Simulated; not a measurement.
The coordinates of a crystal:

```yaml
crystal:
  lattice:
    - [3.36405, 0.00000, 0.00000]
    - [0.00000, 3.36405, 0.00000]
    - [0.00000, 0.00000, 3.44610]
  atoms:
    - { symbol: Ti, position: [0.00000, 0.00000, 0.00000] }
    - { symbol: Ti, position: [0.50000, 0.50000, 0.50000] }
```

### Characterise the structure given above.

The element is titanium. The atoms follow space group I4/mmm (No. 139); the Bravais lattice is body-centred tetragonal. The cell holds two atoms. Ti bonds to eight Ti in a cubic arrangement at 2.94 Å. Some metal-metal contacts may not be counted. The bonds build a three-dimensional framework.

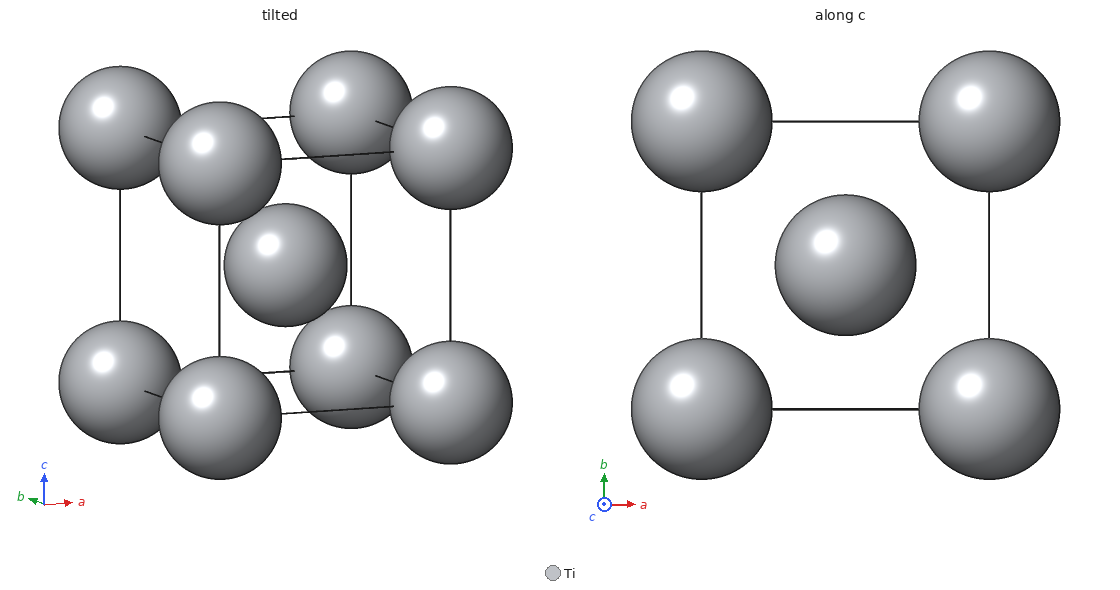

Structure drawing (spheres-only), viewed slightly off an axis and along the c axis. The parallelepiped is the conventional unit cell.

Starting structure: a measured structure from the Crystallography Open Database. The cell was then strained or its atoms displaced on purpose. It was run through an electronic-structure code as a DFT input.

At this level of theory the cell isn't at rest (stretched, at -10 GPa), so its distances can differ from those at equilibrium, the more so the softer the solid.

Cost: the PBE single point behind this took 5.8 s of wall time on one thread of Intel Xeon Platinum 8259CL (Skylake/Cascade Lake), with a peak memory of 0.45 GiB. Launch command: `dft run input.yaml --threads 1 --pin off --max-ram 2560MiB --backend cpu --events-out ev --progress --plain --runs-dir out`. The host was shared with other jobs. The program was a development build.
